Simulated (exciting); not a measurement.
## A series of single points on Li

System: Li (Im-3m, 1 atom in the cell).
Method: Kohn-Sham DFT of a periodic cell, PBE, all-electron LAPW+lo, shipped species files, no spin polarisation (exciting sodium).

The 7 runs differ only in the geometry, by an even scaling of the cell at fixed fractional positions. The structure derives from an entry of the Crystallography Open Database.

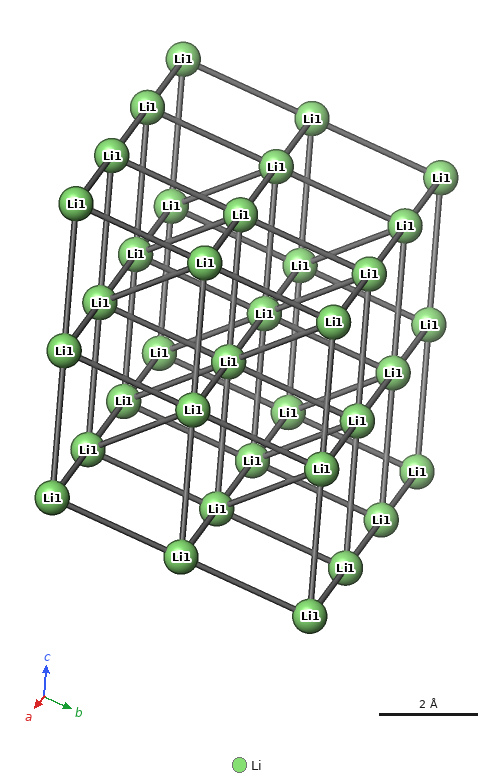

Figure 1. The structure of run 4 (ball-and-stick view of the cell of the calculation, repeated 3 × 2 × 2, seen slightly off an axis; atoms are numbered from 1 in the order of the input).

**Input of run 4**
```
<input>
  <title>Li</title>
  <structure speciespath="./" tshift="false">
    <crystal scale="1">
      <basevect>-3.315807944575 3.315807944575 3.315807944575</basevect>
      <basevect>3.315807944575 -3.315807944575 3.315807944575</basevect>
      <basevect>3.315807944575 3.315807944575 -3.315807944575</basevect>
    </crystal>
    <species speciesfile="Li.xml" rmt="1.7">
      <atom coord="0.000000000000 0.000000000000 0.000000000000"/>
    </species>
  </structure>
  <groundstate do="fromscratch" ngridk="11 11 11" rgkmax="6.5" gmaxvr="14" lmaxapw="10" lmaxmat="10" lmaxvr="8" xctype="GGA_PBE" stype="Fermi Dirac" swidth="0.00183747" nempty="8" ValenceRelativity="iora*" epsengy="1e-06" epspot="1e-06" maxscl="80" tforce="true" outputlevel="normal"/>
</input>
```

Command:
```bash
OMP_NUM_THREADS=1 exciting_smp
```

Lattice vectors (Å) and fractional positions of run 4:
```
  -1.754650    1.754650    1.754650
   1.754650   -1.754650    1.754650
   1.754650    1.754650   -1.754650
Li  0.000000  0.000000  0.000000
```

Run 6 has the same physical settings and fractional positions; its lattice vectors (Å) are:
```
  -1.777740    1.777740    1.777740
   1.777740   -1.777740    1.777740
   1.777740    1.777740   -1.777740
```

**Results, with one run withheld**

```tsv
run	volume per atom (Å³)	free energy per atom, from the lowest run given (meV)
1	20.312	0.00
2	20.744	0.55
3	21.177	1.76
4	21.609	3.59
5	22.041	6.13
6	22.473	?
7	22.905	12.70
```

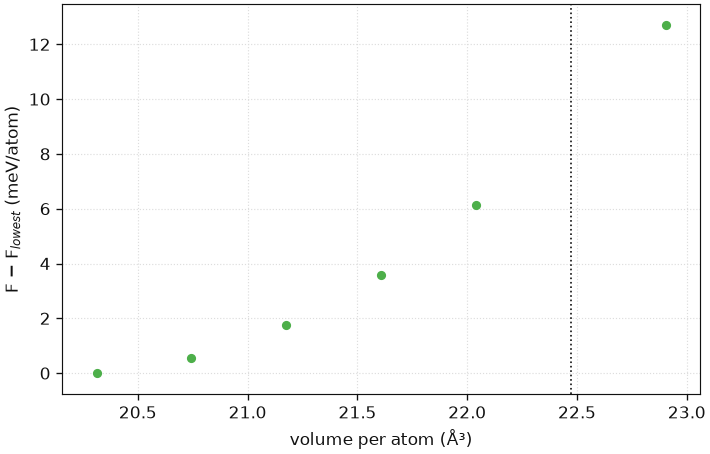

Figure 2. Free energy per atom of the runs given; the dotted line marks run 6.

What should run 6 give?

A cubic polynomial in V^(−2/3) (the Birch–Murnaghan form), fitted to the 6 runs given, misses them by at most 0.04 meV per atom. With x = V^(−2/3) − 0.12959 Å⁻², it reads F = 2.803 − 1110.8 x + 1.1325e+05 x² − 7.0922e+05 x³ (meV per atom). At run 6 it gives 9.14 meV per atom, and the run itself gives 9.19. The fit has no minimum inside this range.

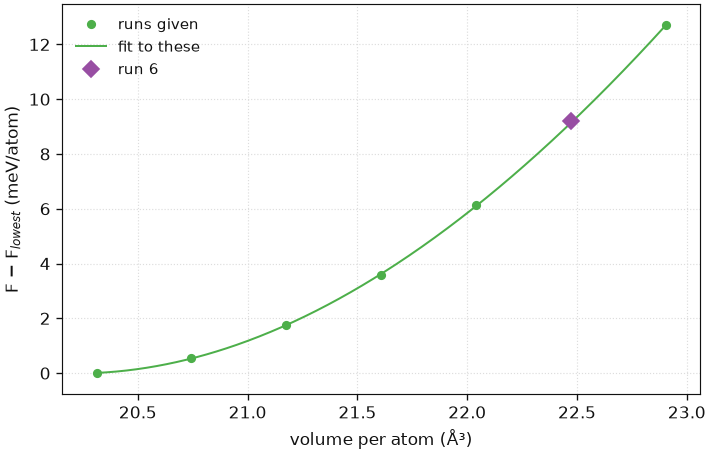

Figure 3. The fit and the withheld run.

**Some lines of the output (run 6)**
```
[...]
 DOS at Fermi energy (states/Ha/cell)       :        12.72342219
 Absolute change in total energy   (target) :  0.331377E-06  ( 0.100000E-05)
 Total energy                               :        -7.52160209
 Fermi energy                               :         0.00818131
 DOS at Fermi energy (states/Ha/cell)       :        12.72343268
 Absolute change in total energy   (target) :  0.402164E-07  ( 0.100000E-05)
 DOS at Fermi energy (states/Ha/cell)       :        12.72343227
 Absolute change in total energy   (target) :  0.163707E-08  ( 0.100000E-05)
 DOS at Fermi energy (states/Ha/cell)       :        12.72343232
 Absolute change in total energy   (target) :  0.154269E-09  ( 0.100000E-05)
 DOS at Fermi energy (states/Ha/cell)       :        12.72343236
 Absolute change in total energy   (target) :  0.158173E-09  ( 0.100000E-05)
 DOS at Fermi energy (states/Ha/cell)       :        12.72343235
 Absolute change in total energy   (target) :  0.173550E-10  ( 0.100000E-05)
```

Wall time of the runs: PBE equation of state (6 runs), 13 to 20 s each; PBE single point, 17 s. They ran on one thread of Intel Xeon 6975P-C (Granite Rapids). This isn't a like-for-like benchmark. The hosts were shared with other jobs.
